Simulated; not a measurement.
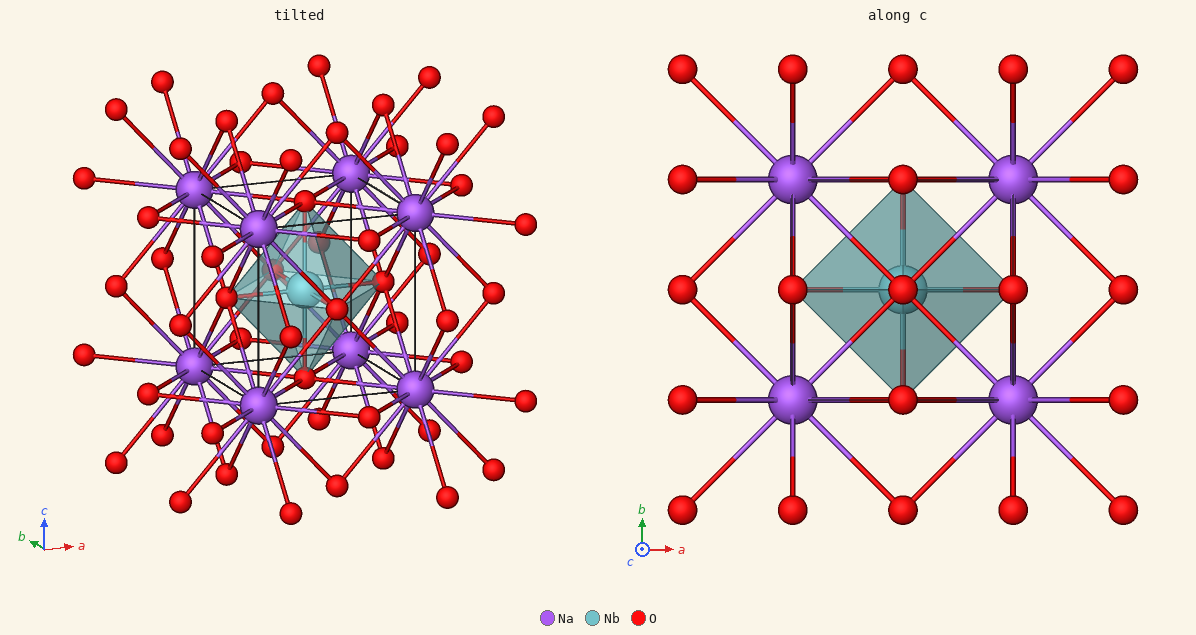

Polyhedral representation of a periodic structure, projected slightly off an axis and along the c axis. Thin lines show the conventional unit cell, with boundary atoms drawn in all their periodic places. Some neighbours outside the box are added.

NaNbO₃, space group P4/mmm (No. 123), a = 3.741 Å, b = 3.741 Å, c = 4.032 Å, α = 90.00°, β = 90.00°, γ = 90.00°. It goes back to a structure based on an entry of the Crystallography Open Database. The cell was then strained or its atoms displaced on purpose. It was run through an electronic-structure code as a DFT input.

This one geometry was computed with an electronic-structure code (DFT, plane waves, PAW) at three levels of theory: PBE, r2SCAN and HSE06. It was relaxed with r2SCAN and then strained.

Question: Which level gives the highest pressure at this volume, and what does that say about its equilibrium volume?

Answer: Highest: PBE (27.4 GPa), which points to the largest equilibrium volume. Lowest, with the smallest volume: HSE06 (20.8 GPa). Levels within 0.5 GPa of each other can't be told apart.

Question: How does the band gap change with the level of theory?

Answer: PBE: a gap of 1.89 eV, indirect; r2SCAN: a gap of 2.30 eV, indirect; HSE06: a gap of 3.20 eV, indirect.

Question: Collect the results in a table.

Answer:
| level | cutoff (eV) | k-mesh of the run's cell | gap (eV) | pressure (GPa) |
| --- | --- | --- | --- | --- |
| PBE | 420 | 6×6×6 | 1.89 | 27.4 |
| r2SCAN | 500 | 6×6×6 | 2.30 | 23.4 |
| HSE06 | 420 | 4×4×4 | 3.20 | 20.8 |

Gaps are taken on the k-mesh, the band path or extra points of each run.

Wall time of the runs with 5 atoms in the input: PBE single point, 2.3 s; r2SCAN single point, 5.6 s; HSE06 single point, 32 s. They ran on 4 threads of Arm Neoverse N1. Launch command: `dft run input.yaml --threads 4 --pin off --max-ram 4608MiB --backend cpu --events-out ev --progress --plain --runs-dir out`. Each time covers all that its run computed. The hosts were shared, and the program was a development build.
